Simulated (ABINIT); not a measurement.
# Hf (Fm-3m) in ABINIT: band structure with PBEsol

Aim: the band structure of Hf with PBEsol.

Everything below comes from runs of ABINIT 10.8.3 (patched build). Logs are shortened: lines on timing, memory, paths and dates and some standing lists are left out, and cuts for length are marked. The log counts tension as positive stress, the text compression.

## (1) Starting point

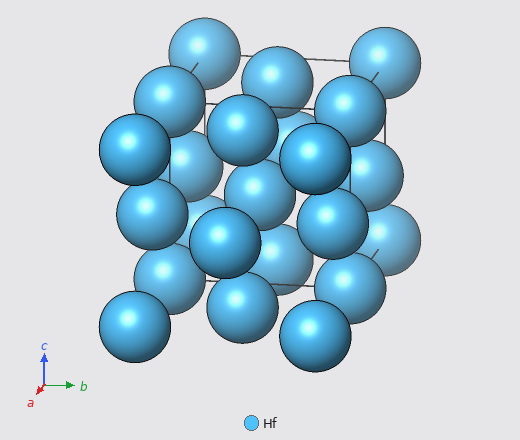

The structure, seen slightly off an axis (hafnium blue).

This isn't the form of Hf at room conditions, which is hcp.

## (2) Band structure, PBEsol

File run.abi:

```
# Datasets: ground state, then fixed potential
ndtset 2

# Pseudopotentials
pp_dirpath "./"
pseudos "Hf.upf"

# Structure
acell 3.1395541085 3.1395541085 3.1395541085 Angstrom
rprim
     0.0000000000     0.7071067812     0.7071067812
     0.7071067812     0.0000000000     0.7071067812
     0.7071067812     0.7071067812     0.0000000000
ntypat 1
znucl 72
natom 1
typat 1
xred
     0.0000000000     0.0000000000     0.0000000000

# Plane-wave basis
ecut 29.0

# Exchange and correlation
ixc -116133

# Bands and occupations
occopt 3
tsmear 0.05 eV

# SCF cycle
nstep 100

# Output
iomode 3
prtwf 0
prteig 0
prtebands 0
enunit 1
prtden1 1

# Dataset 1
kptopt1 1
ngkpt1 10 10 10
nshiftk1 1
shiftk1 0.0 0.0 0.0
nband1 10
tolvrs1 1.0e-10

# Dataset 2: bands along G-X-W-K-G-L-U-W-L-K
iscf2 -2
getden2 1
nband2 16
nbdbuf2 4
tolwfr2 1.0e-11
kptopt2 -9
ndivsm2 5
prteig2 1
prtvol2 -3
kptbounds2
     0.0000000000     0.0000000000     0.0000000000
     0.5000000000     0.0000000000     0.5000000000
     0.5000000000     0.2500000000     0.7500000000
     0.3750000000     0.3750000000     0.7500000000
     0.0000000000     0.0000000000     0.0000000000
     0.5000000000     0.5000000000     0.5000000000
     0.6250000000     0.2500000000     0.6250000000
     0.5000000000     0.2500000000     0.7500000000
     0.5000000000     0.5000000000     0.5000000000
     0.3750000000     0.3750000000     0.7500000000
```

Potentials or basis: PseudoDojo NC SR PBEsol v0.4.1 standard.

The run is started by

```console
$ abinit run.abi > log 2>&1
```

run.abo:

```text
.Version 10.8.3 of ABINIT
 DATASET    1 : space group Fm -3 m (#225); Bravais cF (face-center cubic)
================================================================================
 Values of the parameters that define the memory need for DATASET  1.
     intxc =       0    ionmov =       0      iscf =       7    lmnmax =       8
     lnmax =       8     mgfft =      30  mpssoang =       4    mqgrid =    3001
     natom =       1  nloc_mem =       1    nspden =       1   nspinor =       1
    nsppol =       1      nsym =      48    n1xccc =    2501    ntypat =       1
    occopt =       3   xclevel =       2
       mpw =        1114          nfft =       27000          nkpt =          47
================================================================================
================================================================================

 DATASET    2 : space group Fm -3 m (#225); Bravais cF (face-center cubic)
================================================================================
 Values of the parameters that define the memory need for DATASET  2.
     intxc =       0    ionmov =       0      iscf =      -2    lmnmax =       8
     lnmax =       8     mgfft =      30  mpssoang =       4    mqgrid =    3001
     natom =       1  nloc_mem =       1    nspden =       1   nspinor =       1
    nsppol =       1      nsym =      48    n1xccc =    2501    ntypat =       1
    occopt =       3   xclevel =       2
       mpw =        1124          nfft =       27000          nkpt =          87
================================================================================
================================================================================

--------------------------------------------------------------------------------
------------- Echo of variables that govern the present computation ------------
--------------------------------------------------------------------------------
 -outvars: echo values of preprocessed input variables --------
            acell      5.9328974225E+00  5.9328974225E+00  5.9328974225E+00 Bohr
              amu      1.78490000E+02
             ecut      2.90000000E+01 Hartree
           enunit           1
           getden1          0
           getden2          1
             iscf1          7
             iscf2         -2
              ixc     -116133
           jdtset        1    2
           kptopt1          1
           kptopt2         -9
         kptrlatt       10    0    0      0   10    0      0    0   10
          kptrlen1     5.93289742E+01
          kptrlen2     3.00000000E+01
            natom           1
            nband1         10
            nband2         16
           nbdbuf1          0
           nbdbuf2          4
           ndtset           2
           ndivsm1          0
           ndivsm2          5
            ngfft          30      30      30
             nkpt1         47
             nkpt2         87
            nstep         100
             nsym          48
           ntypat           1
           occopt           3
        prtebands           0
           prteig1          0
           prteig2          1
           prtvol1          0
           prtvol2         -3
            prtwf           0
            rprim      0.0000000000E+00  7.0710678120E-01  7.0710678120E-01
                       7.0710678120E-01  0.0000000000E+00  7.0710678120E-01
                       7.0710678120E-01  7.0710678120E-01  0.0000000000E+00
           shiftk1     0.00000000E+00  0.00000000E+00  0.00000000E+00
           shiftk2     5.00000000E-01  5.00000000E-01  5.00000000E-01
          spgroup         225
           tolvrs1     1.00000000E-10
           tolvrs2     0.00000000E+00
[... 168 lines left out ...]
 Unit cell volume ucvol=  1.4766770E+02 bohr^3
 Angles (23,13,12)=  6.00000000E+01  6.00000000E+01  6.00000000E+01 degrees

 getcut: wavevector=  0.0000  0.0000  0.0000  ngfft=  30  30  30
         ecut(hartree)=     29.000   => boxcut(ratio)=   2.08820
--------------------------------------------------------------------------------

================================================================================
 Non-SCF case, kpt    1 (  0.00000  0.00000  0.00000), residuals and eigenvalues=
  1.65E-12  1.19E-12  3.62E-12  1.01E-12  9.45E-12  3.09E-12  6.99E-12  1.66E-12
  3.49E-12  3.51E-12  1.53E-12  4.30E-12  6.27E-13  8.11E-12  3.62E-12  1.24E-03
 -1.8753E+00 -7.0764E-01 -7.0764E-01 -7.0764E-01  1.2164E-01  4.4119E-01
  4.4119E-01  4.4119E-01  5.4665E-01  5.4665E-01  8.0874E-01  9.6636E-01
  9.6636E-01  9.6636E-01  1.0802E+00  1.4659E+00
 Non-SCF case, kpt    2 (  0.03571  0.00000  0.03571), residuals and eigenvalues=
  3.50E-12  1.30E-12  6.71E-12  8.12E-13  1.09E-12  4.53E-12  6.03E-12  2.31E-12
  4.37E-12  3.46E-12  2.93E-12  7.71E-12  5.96E-12  1.38E-12  1.60E-11  1.13E-03
 -1.8752E+00 -7.0807E-01 -7.0779E-01 -7.0779E-01  1.2391E-01  4.3845E-01
  4.4252E-01  4.4252E-01  5.4323E-01  5.4748E-01  8.1382E-01  9.5882E-01
  9.6800E-01  9.6800E-01  1.0966E+00  1.4193E+00
 Non-SCF case, kpt    3 (  0.07143  0.00000  0.07143), residuals and eigenvalues=
  3.98E-12  1.75E-12  7.30E-12  9.30E-13  9.54E-13  2.79E-12  6.64E-12  4.01E-12
[... 494 lines left out ...]
  4.0601E-01  5.0959E-01  6.0736E-01  6.3988E-01  7.5392E-01  8.7805E-01
  9.4779E-01  1.0066E+00  1.2116E+00  1.2424E+00
 Non-SCF case, kpt   86 (  0.38889  0.38889  0.72222), residuals and eigenvalues=
  9.03E-12  4.01E-12  4.69E-12  9.69E-12  5.41E-12  1.26E-12  9.71E-12  5.54E-12
  7.06E-12  1.89E-12  4.71E-12  7.90E-12  3.30E-12  4.27E-11  5.01E-06  5.27E-04
 -1.8720E+00 -7.3224E-01 -7.2688E-01 -7.1628E-01  3.1191E-01  3.3898E-01
  4.1320E-01  5.2614E-01  6.0815E-01  6.3550E-01  7.6512E-01  8.5631E-01
  9.2740E-01  1.0385E+00  1.2134E+00  1.2378E+00
 Non-SCF case, kpt   87 (  0.37500  0.37500  0.75000), residuals and eigenvalues=
  2.15E-12  1.41E-12  3.24E-12  1.32E-12  3.35E-12  8.30E-13  2.74E-12  8.10E-12
  2.61E-12  4.55E-12  2.23E-12  4.93E-12  6.03E-11  3.86E-08  1.34E-04  6.53E-05
 -1.8720E+00 -7.3284E-01 -7.2644E-01 -7.1684E-01  3.0515E-01  3.3588E-01
  4.2248E-01  5.3908E-01  6.1338E-01  6.3848E-01  7.5855E-01  8.4950E-01
  9.0475E-01  1.0600E+00  1.2290E+00  1.2363E+00

--- !ResultsGS
iteration_state: {dtset: 2, }
comment   : Summary of ground state results
lattice_vectors:
- [  0.0000000,   4.1951920,   4.1951920, ]
- [  4.1951920,   0.0000000,   4.1951920, ]
- [  4.1951920,   4.1951920,   0.0000000, ]
lattice_lengths: [   5.93290,    5.93290,    5.93290, ]
lattice_angles: [ 60.000,  60.000,  60.000, ] # degrees, (23, 13, 12)
lattice_volume:   1.4766770E+02
convergence: {deltae:  0.000E+00, res2:  0.000E+00, residm:  9.963E-12, diffor:  0.000E+00, }
etotal    :  -5.63791279E+01
entropy   :   0.00000000E+00
fermie    :   3.90101648E-01
cartesian_stress_tensor: null
pressure_GPa: null
xred      :
- [  0.0000E+00,   0.0000E+00,   0.0000E+00, Hf]
cartesian_forces: null
force_length_stats: {min: null, max: null, mean: null, }
...

 Integrated electronic density in atomic spheres:
 ------------------------------------------------
 Atom  Sphere_radius  Integrated_density
    1        2.00000          8.41597978
================================================================================

 ----iterations are completed or convergence reached----

 Mean square residual over all n,k,spin=   35.982E-13; max=  99.630E-13
 reduced coordinates (array xred) for    1 atoms
       0.000000000000      0.000000000000      0.000000000000

 cartesian coordinates (angstrom) at end:
    1      0.00000000000000     0.00000000000000     0.00000000000000
 length scales=  5.932897422534  5.932897422534  5.932897422534 bohr
              =  3.139554108500  3.139554108500  3.139554108500 angstroms
 Eigenvalues (   eV  ) for nkpt=  87  k points:
 kpt#   1, nband= 16, wtk=  1.00000, kpt=  0.0000  0.0000  0.0000 (reduced coord)
 -51.02871  -19.25578  -19.25578  -19.25578    3.31005   12.00530   12.00530   12.00530
  14.87503   14.87503   22.00697   26.29607   26.29607   26.29607   29.39361   39.89001
 kpt#   2, nband= 16, wtk=  1.00000, kpt=  0.0357  0.0000  0.0357 (reduced coord)
 -51.02756  -19.26745  -19.25985  -19.25985    3.37165   11.93085   12.04152   12.04152
  14.78209   14.89765   22.14511   26.09089   26.34062   26.34062   29.83899   38.62081
 kpt#   3, nband= 16, wtk=  1.00000, kpt=  0.0714  0.0000  0.0714 (reduced coord)
 -51.02417  -19.30162  -19.27183  -19.27183    3.55436   11.72069   12.15011   12.15011
  14.51429   14.96494   22.54584   25.71711   26.46825   26.46825   30.92105   37.16711
 kpt#   4, nband= 16, wtk=  1.00000, kpt=  0.1071  0.0000  0.1071 (reduced coord)
 -51.01871  -19.35598  -19.29109  -19.29109    3.85174   11.40757   12.33076   12.33076
  14.10311   15.07508   23.17468   25.43078   26.65797   26.65797   32.34471   35.75728
 kpt#   5, nband= 16, wtk=  1.00000, kpt=  0.1429  0.0000  0.1429 (reduced coord)
 -51.01144  -19.42695  -19.31659  -19.31659    4.25255   11.03026   12.58294   12.58294
  13.59564   15.22498   23.98976   25.31080   26.86383   26.86383   33.94196   34.48659
 kpt#   6, nband= 16, wtk=  1.00000, kpt=  0.1786  0.0000  0.1786 (reduced coord)
 -51.00273  -19.51009  -19.34698  -19.34698    4.73963   10.62361   12.90586   12.90586
[... 230 lines left out ...]
 -50.94876  -20.02636  -19.60143  -19.43232    8.13564    9.79098   11.14545   12.93264
  16.68251   17.80950   19.71241   24.36819   26.14021   26.50589   33.55277   34.38879
 kpt#  84, nband= 16, wtk=  1.00000, kpt=  0.4167  0.4167  0.6667 (reduced coord)
 -50.94540  -19.98504  -19.67561  -19.45271    8.46241    9.49081   11.01968   13.38787
  16.58427   17.62921   20.07154   24.42943   26.22277   26.52344   33.16892   34.04485
 kpt#  85, nband= 16, wtk=  1.00000, kpt=  0.4028  0.4028  0.6944 (reduced coord)
 -50.94236  -19.94586  -19.74163  -19.47278    8.58991    9.30799   11.04799   13.86664
  16.52709   17.41203   20.51509   23.89300   25.79073   27.39224   32.96996   33.80716
 kpt#  86, nband= 16, wtk=  1.00000, kpt=  0.3889  0.3889  0.7222 (reduced coord)
 -50.93999  -19.92520  -19.77941  -19.49107    8.48748    9.22405   11.24374   14.31710
  16.54851   17.29294   20.81999   23.30149   25.23595   28.25848   33.01825   33.68133
 kpt#  87, nband= 16, wtk=  1.00000, kpt=  0.3750  0.3750  0.7500 (reduced coord)
 -50.93860  -19.94162  -19.76735  -19.50626    8.30342    9.13987   11.49616   14.66909
  16.69088   17.37403   20.64119   23.11613   24.61940   28.84479   33.44234   33.64181

== END DATASET(S) ==============================================================
================================================================================

 -outvars: echo values of variables after computation  --------
            acell      5.9328974225E+00  5.9328974225E+00  5.9328974225E+00 Bohr
           etotal1    -5.6379127855E+01
            fcart1    -0.0000000000E+00 -0.0000000000E+00 -0.0000000000E+00
            rprim      0.0000000000E+00  7.0710678120E-01  7.0710678120E-01
                       7.0710678120E-01  0.0000000000E+00  7.0710678120E-01
                       7.0710678120E-01  7.0710678120E-01  0.0000000000E+00
           strten1     4.4120552446E-05  4.4120552446E-05  4.4120552446E-05
                       0.0000000000E+00  0.0000000000E+00  0.0000000000E+00
 Calculation completed.
```

Wall time 25 s (1 thread of Arm Neoverse V2, shared host); peak memory 0.1 GiB.

Results:

```yaml
Free_energy: -1534.1542 eV
Pressure: -1.3 GPa
Band_gap_on_the_k_mesh: none (metal or under the smearing width)
Valence_electrons_inside_the_program's_atomic_spheres: Hf 8.42 (radii [1.0584] Å)
```

Levels at the corners of the path, in eV from the Fermi level:
```csv
point,band 4,band 5,band 6,band 7,band 8,band 9
Γ,-29.87,-7.31,1.39,1.39,1.39,4.26
X,-30.19,-3.37,-2.22,2.64,6.47,7.11
W,-30.20,-1.86,-0.40,-0.40,2.51,7.13
K,-30.12,-2.31,-1.48,0.88,4.05,6.08
Γ,-29.87,-7.31,1.39,1.39,1.39,4.26
L,-29.99,-3.72,0.66,1.16,1.16,6.46
U,-30.12,-2.31,-1.48,0.88,4.05,6.08
W,-30.20,-1.86,-0.40,-0.40,2.51,7.13
L,-29.99,-3.72,0.66,1.16,1.16,6.46
K,-30.12,-2.31,-1.48,0.88,4.05,6.08
```

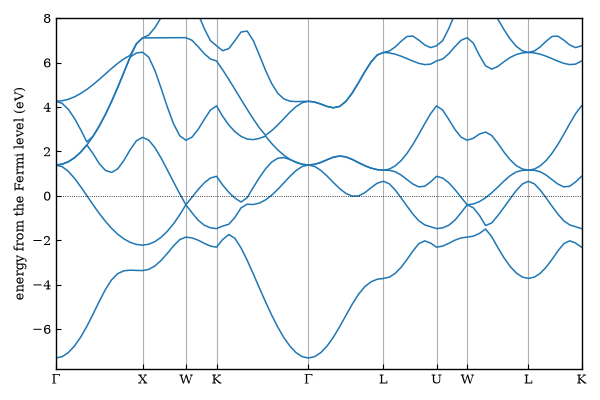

Bands along the path. Deeper bands lie below the picture.

Caveat: spin-orbit coupling is left out, which moves the levels of the heavy elements.

## (3) The reference run

An earlier run on the cell as given: functional PBEsol; potentials or basis PseudoDojo NC SR PBEsol v0.4.1 standard; cutoff 789 eV; k mesh 10 × 10 × 10; occupations fermi-dirac, width 0.05 eV; no spin polarisation.

* Pressure: -1.3 GPa
* Band gap on the k mesh: none (metal or under the smearing width)
* Valence electrons inside the program's atomic spheres: Hf 8.42 (radii [1.0584] Å)
